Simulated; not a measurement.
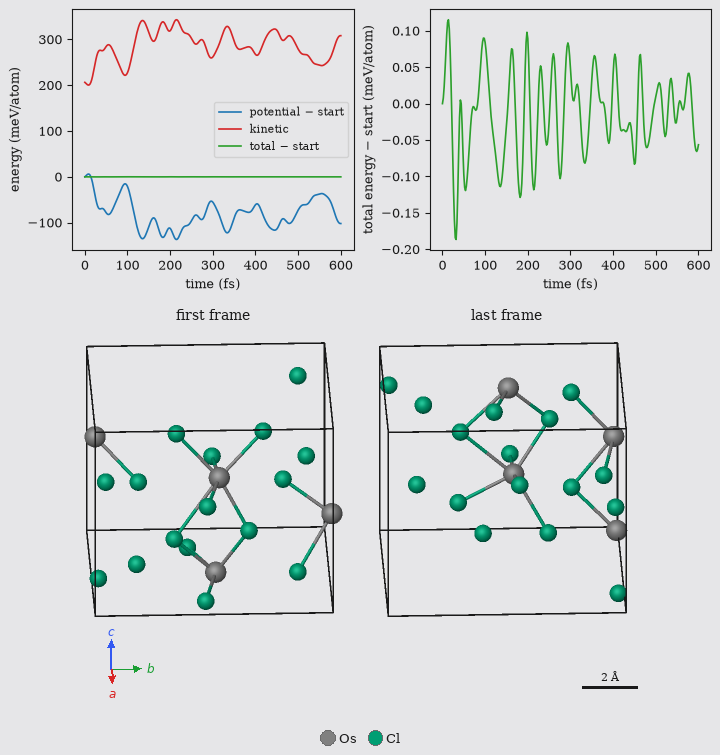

Molecular dynamics of a 20-atom cell of OsCl4, 600 fs long. It starts from the last geometry of an earlier run, with fresh velocities. The picture is a ball-and-stick view of the simulation cell, seen from a free direction. Bonds to atoms that aren't drawn are left out.

Theory: DFT PBEsol, scalar-relativistic, plane waves, PAW. Run with plane-wave cutoff 420 eV; k-point mesh 2 × 1 × 2; Fermi-Dirac smearing 0.24 eV; volume 1.05 times that of the reference crystal; constant energy (NVE); velocities drawn for 1680 K; time step 2 fs.

How well is the energy conserved, and can the run be trusted?

The total energy stays between −0.19 and 0.12 meV per atom of its start. A straight-line fit has a slope that amounts to +0.016 meV per atom over 600 fs (under 0.1 % of the mean kinetic energy), its mean offset in the second half is under 0.1 %, and the ripple about the line is 0.2 % of the kinetic energy's fluctuation. With a drift under 2 % and a ripple under 7 %, the integration is accurate. Over the second half the temperature averages 2322 K (spread ±195 K). The potential energy in the second half lies on average 78.9 meV per atom below the first frame.

Limits of the set-up: the k-point mesh is coarse for a cell with partly filled bands; layers or molecules are held without a dispersion correction, so any spacing between them is unreliable.

Run time: the PBEsol dynamics run behind this (20 atoms in its input) needed 20 min (wall time) on 2 threads of Intel Xeon at 2.6 GHz (Ice Lake), with a peak memory of 1.2 GiB. Command: `dft run input.yaml --threads 2 --pin off --max-ram 5120MiB --backend cpu --events-out ev --progress --plain --runs-dir out`. The host was shared, so the time is rough. The program was a development build.
